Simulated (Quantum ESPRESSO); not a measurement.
# Yb (Im-3m) in Quantum ESPRESSO: convergence with k mesh

Aim: find how far k mesh must go before the results for Yb settle, at PBEsol. This setting moves, with any that are tied to it; all else stays.

All numbers are computed with Quantum ESPRESSO 7.5; they aren't measurements. Logs are shortened: lines on timing, memory, paths and dates and some standing lists are left out, and cuts for length are marked.

**1. The crystal as given**

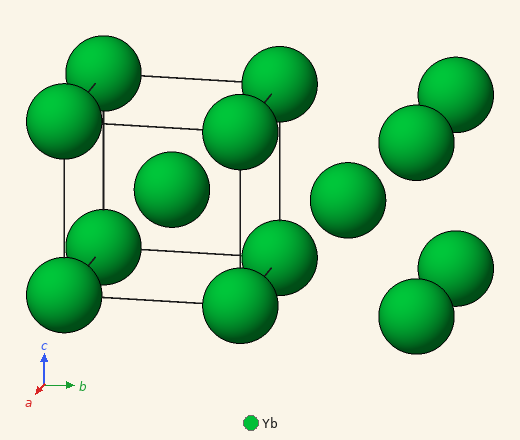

The structure, seen slightly off an axis (ytterbium green).

This isn't the form of Yb at room conditions, which is fcc.

**2. With k mesh 1 × 1 × 1**

The input, pw.in:

```
&CONTROL
  calculation = 'scf'
  prefix = 'pwscf'
  outdir = './tmp'
  pseudo_dir = './pseudo'
  tprnfor = .true.
  tstress = .true.
  disk_io = 'nowf'
/
&SYSTEM
  ibrav = 0
  nat = 1
  ntyp = 1
  ecutwfc = 50
  ecutrho = 300
  nbnd = 22
  input_dft = 'pbesol'
  occupations = 'smearing'
  smearing = 'fd'
  degauss = 0.00367493
  nspin = 2
  starting_magnetization(1) = 0.0417
/
&ELECTRONS
  conv_thr = 2d-10
  electron_maxstep = 120
  mixing_beta = 0.3
/
ATOMIC_SPECIES
Yb   173.0540 Yb.LDA_PW-JTH.UPF
CELL_PARAMETERS angstrom
  -2.1514830000    2.1514830000    2.1514830000
   2.1514830000   -2.1514830000    2.1514830000
   2.1514830000    2.1514830000   -2.1514830000
ATOMIC_POSITIONS crystal
Yb     0.0000000000    0.0000000000    0.0000000000
K_POINTS automatic
1 1 1 0 0 0
```

Potentials or basis: JTH 2.0 LDA.

Started as:

```sh
> OMP_NUM_THREADS=1 pw.x -in pw.in > pw.out
```

pw.out:

```text
This program is part of the open-source Quantum ESPRESSO suite
     for quantum simulation of materials; please cite
         "P. Giannozzi et al., J. Phys.:Condens. Matter 21 395502 (2009);
         "P. Giannozzi et al., J. Phys.:Condens. Matter 29 465901 (2017);
         "P. Giannozzi et al., J. Chem. Phys. 152 154105 (2020);
     in publications or presentations arising from this work. More details at

     file Yb.LDA_PW-JTH.UPF: wavefunction(s)  5S 6S 5P 0P 5D 0D 4F 0F renormalized

     IMPORTANT: XC functional enforced from input :
     Exchange-correlation= PBESOL
                           (   1   4  10   8   0   0   0)
     Any further DFT definition will be discarded
     Please, verify this is what you really want

     Message from routine setup:
     using ibrav=0 with symmetry is DISCOURAGED, use correct ibrav instead

     G-vector sticks info
     --------------------
     sticks:   dense  smooth     PW     G-vecs:    dense   smooth      PW
     Sum        1125     739    181                23623    12839    1553

     Using Slab Decomposition

     bravais-lattice index     =            0
     lattice parameter (alat)  =       7.0420  a.u.
     unit-cell volume          =     268.8254 (a.u.)^3
     number of atoms/cell      =            1
     number of atomic types    =            1
     number of electrons       =        24.00
     number of Kohn-Sham states=           22
     kinetic-energy cutoff     =      50.0000  Ry
     charge density cutoff     =     300.0000  Ry
     scf convergence threshold =      2.0E-10
     mixing beta               =       0.3000
     number of iterations used =            8  plain     mixing
     Exchange-correlation= PBESOL
                           (   1   4  10   8   0   0   0)

     celldm(1)=   7.042023  celldm(2)=   0.000000  celldm(3)=   0.000000
     celldm(4)=   0.000000  celldm(5)=   0.000000  celldm(6)=   0.000000

     crystal axes: (cart. coord. in units of alat)
               a(1) = (  -0.577350   0.577350   0.577350 )
               a(2) = (   0.577350  -0.577350   0.577350 )
               a(3) = (   0.577350   0.577350  -0.577350 )

     reciprocal axes: (cart. coord. in units 2 pi/alat)
               b(1) = ( -0.000000  0.866025  0.866025 )
               b(2) = (  0.866025 -0.000000  0.866025 )
               b(3) = (  0.866025  0.866025  0.000000 )

     PseudoPot. # 1 for Yb read from file:
     Yb.LDA_PW-JTH.UPF
     Pseudo is Projector augmented-wave + core cor, Zval = 24.0
     Generated using ATOMPAW code
     Shape of augmentation charge: SINC**2
     Using radial grid of 1117 points,  8 beta functions with:
                l(1) =   0
                l(2) =   0
                l(3) =   1
                l(4) =   1
                l(5) =   2
                l(6) =   2
                l(7) =   3
                l(8) =   3
     Q(r) pseudized with 0 coefficients

     atomic species   valence    mass     pseudopotential
     Yb               24.00   173.05400     Yb( 1.00)

     Starting magnetic structure
     atomic species   magnetization
     Yb              0.042

     48 Sym. Ops., with inversion, found

   Cartesian axes

     site n.     atom                  positions (alat units)
         1        Yb     tau(   1) = (   0.0000000   0.0000000   0.0000000  )

     number of k points=     1  Fermi-Dirac smearing, width (Ry)=  0.0037
                       cart. coord. in units 2pi/alat
        k(    1) = (   0.0000000   0.0000000   0.0000000), wk =   1.0000000

     Dense  grid:    23623 G-vectors     FFT dimensions: (  40,  40,  40)

     Smooth grid:    12839 G-vectors     FFT dimensions: (  32,  32,  32)

     Generating pointlists ...
     new r_m :   0.4125 (alat units)  2.9048 (a.u.) for type    1

     Initial potential from superposition of free atoms

     starting charge      23.9968, renormalised to      24.0000
     Starting wfcs are   32 randomized atomic wfcs

     Self-consistent Calculation

     iteration #  1     ecut=    50.00 Ry     beta= 0.30
     Davidson diagonalization with overlap
     ethr =  1.00E-02,  avg # of iterations =  7.0

     Threshold (ethr) on eigenvalues was too large:
     Diagonalizing with lowered threshold

     Davidson diagonalization with overlap
     ethr =  4.49E-04,  avg # of iterations =  5.0

     total energy              =   -1002.73423576 Ry
     estimated scf accuracy    <       0.10667300 Ry

     total magnetization       =     0.00 Bohr mag/cell
     absolute magnetization    =     0.03 Bohr mag/cell

     iteration #  2     ecut=    50.00 Ry     beta= 0.30
     Davidson diagonalization with overlap
     ethr =  4.44E-04,  avg # of iterations =  2.0

     total energy              =   -1002.82989281 Ry
     estimated scf accuracy    <       0.04802665 Ry

     total magnetization       =     0.00 Bohr mag/cell
     absolute magnetization    =     0.02 Bohr mag/cell

     iteration #  3     ecut=    50.00 Ry     beta= 0.30
     Davidson diagonalization with overlap
     ethr =  2.00E-04,  avg # of iterations =  2.0

     total energy              =   -1002.82219225 Ry
     estimated scf accuracy    <       0.01778177 Ry

     total magnetization       =     0.00 Bohr mag/cell
     absolute magnetization    =     0.02 Bohr mag/cell

     iteration #  4     ecut=    50.00 Ry     beta= 0.30
     Davidson diagonalization with overlap
     ethr =  7.41E-05,  avg # of iterations =  3.0

     total energy              =   -1002.83482080 Ry
     estimated scf accuracy    <       0.00388467 Ry

     total magnetization       =     0.00 Bohr mag/cell
     absolute magnetization    =     0.02 Bohr mag/cell

     iteration #  5     ecut=    50.00 Ry     beta= 0.30
     Davidson diagonalization with overlap
     ethr =  1.62E-05,  avg # of iterations = 13.5

     total energy              =   -1002.83260375 Ry
     estimated scf accuracy    <       0.00708210 Ry
[... 58 lines left out ...]
     total energy              =   -1002.83535583 Ry
     estimated scf accuracy    <       0.00000018 Ry

     total magnetization       =     0.00 Bohr mag/cell
     absolute magnetization    =     0.00 Bohr mag/cell

     iteration # 12     ecut=    50.00 Ry     beta= 0.30
     Davidson diagonalization with overlap
     ethr =  7.36E-10,  avg # of iterations =  1.0

     total energy              =   -1002.83535583 Ry
     estimated scf accuracy    <       0.00000007 Ry

     total magnetization       =     0.00 Bohr mag/cell
     absolute magnetization    =     0.00 Bohr mag/cell

     iteration # 13     ecut=    50.00 Ry     beta= 0.30
     Davidson diagonalization with overlap
     ethr =  2.82E-10,  avg # of iterations =  1.0

     total energy              =   -1002.83535583 Ry
     estimated scf accuracy    <       0.00000001 Ry

     total magnetization       =     0.00 Bohr mag/cell
     absolute magnetization    =     0.00 Bohr mag/cell

     iteration # 14     ecut=    50.00 Ry     beta= 0.30
     Davidson diagonalization with overlap
     ethr =  5.07E-11,  avg # of iterations =  3.0

     Magnetic moment per site  (integrated on atomic sphere of radius R)
     atom   1 (R=0.413)  charge= 22.7574  magn=  0.0000

     End of self-consistent calculation

 ------ SPIN UP ------------

          k = 0.0000 0.0000 0.0000 (  1553 PWs)   bands (ev):

   -40.1933 -12.5252 -12.5252 -12.5252   6.2992  12.0389  12.0389  12.0389
    12.1953  12.1953  12.1953  12.2335  14.0608  14.0608  14.0608  15.8114
    15.8114  21.7454  21.7454  21.7454  27.0604  27.0605

 ------ SPIN DOWN ----------

          k = 0.0000 0.0000 0.0000 (  1553 PWs)   bands (ev):

   -40.1933 -12.5252 -12.5252 -12.5252   6.2992  12.0389  12.0389  12.0389
    12.1953  12.1953  12.1953  12.2335  14.0608  14.0608  14.0608  15.8114
    15.8114  21.7454  21.7454  21.7454  27.0604  27.0607

     the Fermi energy is    13.1422 ev

!    total energy              =   -1002.83535583 Ry
     total all-electron energy =     -1002.835356 Ry
     estimated scf accuracy    <          3.7E-11 Ry
     smearing contrib. (-TS)   =      -0.00000001 Ry
     internal energy E=F+TS    =   -1002.83535582 Ry

     The total energy is F=E-TS. E is the sum of the following terms:
     one-electron contribution =    -415.88126275 Ry
     hartree contribution      =     142.73112584 Ry
     xc contribution           =     -34.28673496 Ry
     ewald contribution        =    -257.78973346 Ry
     one-center paw contrib.   =    -437.60875049 Ry

     total magnetization       =     0.00 Bohr mag/cell
     absolute magnetization    =     0.00 Bohr mag/cell

     convergence has been achieved in  14 iterations

     Forces acting on atoms (cartesian axes, Ry/au):

     atom    1 type  1   force =     0.00000000    0.00000000    0.00000000

     Total force =     0.000000     Total SCF correction =     0.000000

     Computing stress (Cartesian axis) and pressure

          total   stress  (Ry/bohr**3)                   (kbar)     P=      -75.86
  -0.00051570  -0.00000000  -0.00000000          -75.86       -0.00       -0.00
  -0.00000000  -0.00051570  -0.00000000           -0.00      -75.86       -0.00
  -0.00000000  -0.00000000  -0.00051570           -0.00       -0.00      -75.86

=------------------------------------------------------------------------------=
   JOB DONE.
=------------------------------------------------------------------------------=
```

Run time: 44 s. Hardware: 1 thread of Arm Neoverse V1, shared host; peak memory 0.26 GiB.

Results:

```yaml
Free_energy: -13644.2701 eV
Pressure: -7.6 GPa
Net_moment: 0.00 μB per cell
Absolute_moment: 0.00 μB per cell
Valence_electrons_inside_the_program's_atomic_spheres: Yb 22.76
```

**3. With k mesh 3 × 3 × 3**

Edit pw.in of step 2 so:

```diff
@@ -37,2 +37,2 @@
 K_POINTS automatic
-1 1 1 0 0 0
+3 3 3 0 0 0
```

Potentials or basis: JTH 2.0 LDA.

Started as:

```sh
> OMP_NUM_THREADS=1 pw.x -in pw.in > pw.out
```

Run time: 91 s. Hardware: 1 thread of Arm Neoverse V1, shared host; peak memory 0.26 GiB.

What came out:

- Free energy: -13638.6391 eV
- Pressure: -3.2 GPa
- Band gap on the k mesh: none (metal or under the smearing width)
- Net moment: 0.59 μB per cell
- Absolute moment: 0.59 μB per cell
- Site moments: Yb +0.28 μB
- Valence electrons inside the program's atomic spheres: Yb 22.73

**4. With k mesh 4 × 4 × 4**

Edit pw.in of step 3 so:

```diff
@@ -37,2 +37,2 @@
 K_POINTS automatic
-3 3 3 0 0 0
+4 4 4 0 0 0
```

Started as:

```sh
> OMP_NUM_THREADS=1 pw.x -in pw.in > pw.out
```

It took 1.8 min on 1 thread of Arm Neoverse V1, shared host; peak memory 0.26 GiB.

Results:

```
Free energy                                           : -13638.8609 eV
Pressure                                              : -4.0 GPa
Band gap on the k mesh                                : none (metal or under the smearing width)
Net moment                                            : 0.00 μB per cell
Absolute moment                                       : 0.00 μB per cell
Valence electrons inside the program's atomic spheres : Yb 22.73
```

**5. With k mesh 5 × 5 × 5**

Edit pw.in of step 4 so:

```diff
@@ -37,2 +37,2 @@
 K_POINTS automatic
-4 4 4 0 0 0
+5 5 5 0 0 0
```

Started as:

```sh
> OMP_NUM_THREADS=1 pw.x -in pw.in > pw.out
```

Run time: 1.8 min. Hardware: 1 thread of Arm Neoverse V1, shared host; peak memory 0.27 GiB.

Results:

```yaml
Free_energy: -13638.8577 eV
Pressure: -4.1 GPa
Band_gap_on_the_k_mesh: none (metal or under the smearing width)
Net_moment: 0.00 μB per cell
Absolute_moment: 0.00 μB per cell
Valence_electrons_inside_the_program's_atomic_spheres: Yb 22.73
```

**6. With k mesh 7 × 7 × 7**

Edit pw.in of step 5 so:

```diff
@@ -37,2 +37,2 @@
 K_POINTS automatic
-5 5 5 0 0 0
+7 7 7 0 0 0
```

Potentials or basis: JTH 2.0 LDA.

Started as:

```sh
> OMP_NUM_THREADS=1 pw.x -in pw.in > pw.out
```

Wall time 2 min (1 thread of Arm Neoverse V1, shared host); peak memory 0.28 GiB.

The run converged. Its results:

```yaml
Free_energy: -13638.8574 eV
Pressure: -4.0 GPa
Band_gap_on_the_k_mesh: none (metal or under the smearing width)
Net_moment: 0.00 μB per cell
Absolute_moment: 0.00 μB per cell
Valence_electrons_inside_the_program's_atomic_spheres: Yb 22.73
```

**7. With k mesh 8 × 8 × 8**

Edit pw.in of step 6 so:

```diff
@@ -37,2 +37,2 @@
 K_POINTS automatic
-7 7 7 0 0 0
+8 8 8 0 0 0
```

Started as:

```sh
> OMP_NUM_THREADS=1 pw.x -in pw.in > pw.out
```

Run time: 2.2 min. Hardware: 1 thread of Arm Neoverse V1, shared host; peak memory 0.29 GiB.

Results (log left out):

```yaml
Free_energy: -13638.8594 eV
Pressure: -4.0 GPa
Band_gap_on_the_k_mesh: none (metal or under the smearing width)
Net_moment: 0.00 μB per cell
Absolute_moment: 0.00 μB per cell
Valence_electrons_inside_the_program's_atomic_spheres: Yb 22.73
```

**8. With k mesh 9 × 9 × 9**

Edit pw.in of step 7 so:

```diff
@@ -37,2 +37,2 @@
 K_POINTS automatic
-8 8 8 0 0 0
+9 9 9 0 0 0
```

Started as:

```sh
> OMP_NUM_THREADS=1 pw.x -in pw.in > pw.out
```

Run time: 2.3 min. Hardware: 1 thread of Arm Neoverse V1, shared host; peak memory 0.29 GiB.

The run converged. Its results:

```
Free energy                                           : -13638.8534 eV
Pressure                                              : -4.0 GPa
Band gap on the k mesh                                : none (metal or under the smearing width)
Net moment                                            : 0.00 μB per cell
Absolute moment                                       : 0.00 μB per cell
Valence electrons inside the program's atomic spheres : Yb 22.73
```

**9. With k mesh 11 × 11 × 11**

Edit pw.in of step 8 so:

```diff
@@ -37,2 +37,2 @@
 K_POINTS automatic
-9 9 9 0 0 0
+11 11 11 0 0 0
```

Potentials or basis: JTH 2.0 LDA.

Started as:

```sh
> OMP_NUM_THREADS=1 pw.x -in pw.in > pw.out
```

Wall time 3.6 min (1 thread of Arm Neoverse V1, shared host); peak memory 0.32 GiB.

Results (log left out):

```yaml
Free_energy: -13638.8570 eV
Pressure: -4.0 GPa
Band_gap_on_the_k_mesh: none (metal or under the smearing width)
Net_moment: 0.00 μB per cell
Absolute_moment: 0.00 μB per cell
Valence_electrons_inside_the_program's_atomic_spheres: Yb 22.73
```

**10. With k mesh 13 × 13 × 13**

Edit pw.in of step 9 so:

```diff
@@ -37,2 +37,2 @@
 K_POINTS automatic
-11 11 11 0 0 0
+13 13 13 0 0 0
```

Started as:

```sh
> OMP_NUM_THREADS=1 pw.x -in pw.in > pw.out
```

Run time: 4.1 min. Hardware: 1 thread of Arm Neoverse V1, shared host; peak memory 0.35 GiB.

The run converged. Its results:

```yaml
Free_energy: -13638.8559 eV
Pressure: -4.0 GPa
Band_gap_on_the_k_mesh: none (metal or under the smearing width)
Net_moment: 0.00 μB per cell
Absolute_moment: 0.00 μB per cell
Valence_electrons_inside_the_program's_atomic_spheres: Yb 22.73
```

**11. The series at a glance**

| k mesh | energy less the tightest run, at zero smearing (meV/atom) | pressure (GPa) | absolute moment (μB) | SCF cycles | CPU time (s) | peak memory (GiB) |
| --- | --- | --- | --- | --- | --- | --- |
| 1 × 1 × 1 | -5421.92 | -7.59 | 0.00 | 14 | 44 | 0.26 |
| 3 × 3 × 3 | 222.53 | -3.21 | 0.59 | 30 | 91 | 0.26 |
| 4 × 4 × 4 | -1.07 | -4.02 | 0.00 | 31 | 110 | 0.26 |
| 5 × 5 × 5 | -1.37 | -4.14 | 0.00 | 32 | 110 | 0.27 |
| 7 × 7 × 7 | -2.34 | -3.97 | 0.00 | 28 | 120 | 0.28 |
| 8 × 8 × 8 | -4.75 | -3.99 | 0.00 | 27 | 130 | 0.29 |
| 9 × 9 × 9 | 3.10 | -4.00 | 0.00 | 26 | 140 | 0.29 |
| 11 × 11 × 11 | -1.02 | -4.01 | 0.00 | 32 | 220 | 0.32 |
| 13 × 13 × 13 | 0.00 | -4.03 | 0.00 | 28 | 240 | 0.35 |

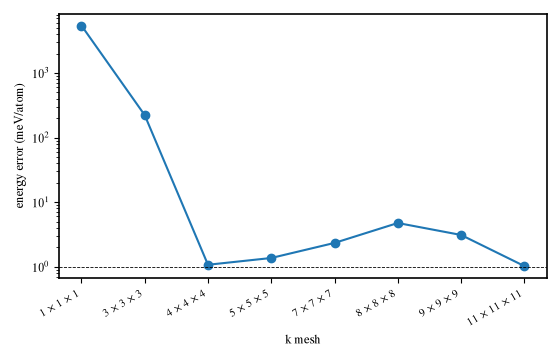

Size of the energy error against the tightest run, which is left out; errors under 0.01 meV/atom are drawn at 0.01, and the dashed line marks 1 meV/atom.

Against the tightest run, the pressure stays within 0.1 GPa from 7 × 7 × 7 on; the absolute moment stays within 0.02 μB from 4 × 4 × 4 on. Not settled before the last step: the energy (to 1 meV/atom). Meshes of other sizes hit other points, so gaps and Fermi surfaces needn't settle smoothly. The tightest run that finished is the yardstick and may itself not be fully converged.

Caveats: the potentials were made for another functional, which shifts forces and pressure; spin-orbit coupling is left out, which moves the levels of the heavy elements.
